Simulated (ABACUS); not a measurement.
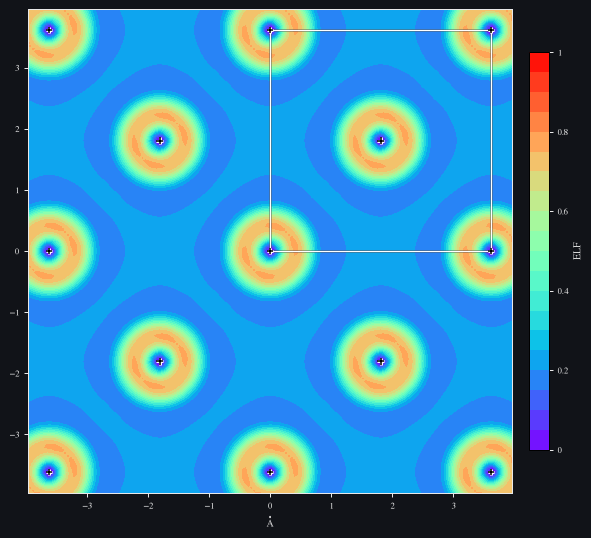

The electron localisation function on a plane through atoms (crosses mark nuclei in the plane).

The calculation used ABACUS, Kohn-Sham DFT of a periodic cell, PBE, PseudoDojo NC SR 0.4.1 PBE standard.

Candidates:
A. K, a = 4.31 Å, b = 4.31 Å, c = 4.31 Å, α = 90.00°, β = 90.00°, γ = 90.00°. Space group Pm-3m; a structure from a database of computed crystals, not necessarily the ambient phase.
B. Cu, a = 3.62 Å, b = 3.62 Å, c = 3.62 Å, α = 90.00°, β = 90.00°, γ = 90.00°. Space group Fm-3m.
C. Tl, a = 3.91 Å, b = 3.91 Å, c = 3.91 Å, α = 90.00°, β = 90.00°, γ = 90.00°. Space group Im-3m; a structure from a database of computed crystals, not necessarily the ambient phase.

**Which candidate gave the map?**

Candidate B: Cu on the (100) plane of the conventional cell, which holds Cu. Cu–Cu (2.56 Å): the ELF is about 0.20 at the midpoint; no localised pair shows between them.

Timing: 3 timed runs behind this (PBE single point) took 1.9 to 9.6 s of wall time each, on 4 MPI ranks of AMD EPYC 9R45 (Zen 5) or Intel Xeon 6975P-C (Granite Rapids). Launch command: `OMP_NUM_THREADS=1 mpirun -np 4 abacus > log`. The hosts were shared with other jobs.
